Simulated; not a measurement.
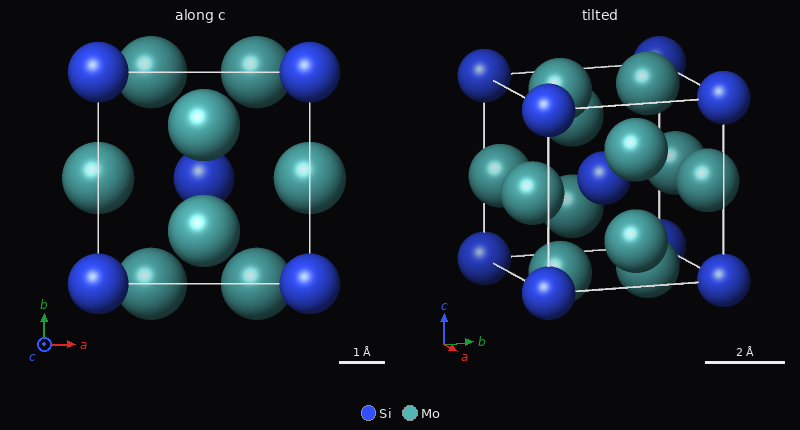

An orthographic spheres-only view of the structure, along the c axis and slightly off an axis. The frame is the conventional unit cell; atoms at its boundary are shown with their periodic copies.

SiMo₃, space group Pm-3n (No. 223), a = 4.75 Å, b = 4.75 Å, c = 4.75 Å, α = 90.00°, β = 90.00°, γ = 90.00°.

Calculation details: DFT PBE, scalar-relativistic, plane waves, PAW; plane-wave cutoff 420 eV, an 8×8×8 k-point grid, Gaussian smearing of 0.1 eV, no spin polarisation.

**Metal or not?**

A metal: bands cross the Fermi level.

**Which way would the volume go on relaxing?**

The computed pressure is 28.7 GPa (compressed: it would expand).

Provenance: a structure as deposited in the Crystallography Open Database. The cell was then strained or its atoms displaced on purpose. A calculation with the program used it as input.

At this level of theory the cell isn't at rest (compressed, at 29 GPa), so its distances can differ from those at equilibrium, the more so the softer the solid.

Cost: the PBE single point behind this (8 atoms in its input) needed 3.1 s of wall time on 2 threads of Intel Xeon 6975P-C (Granite Rapids), with a peak memory of 0.54 GiB. The host was shared, so the time is rough. The program was a development build.
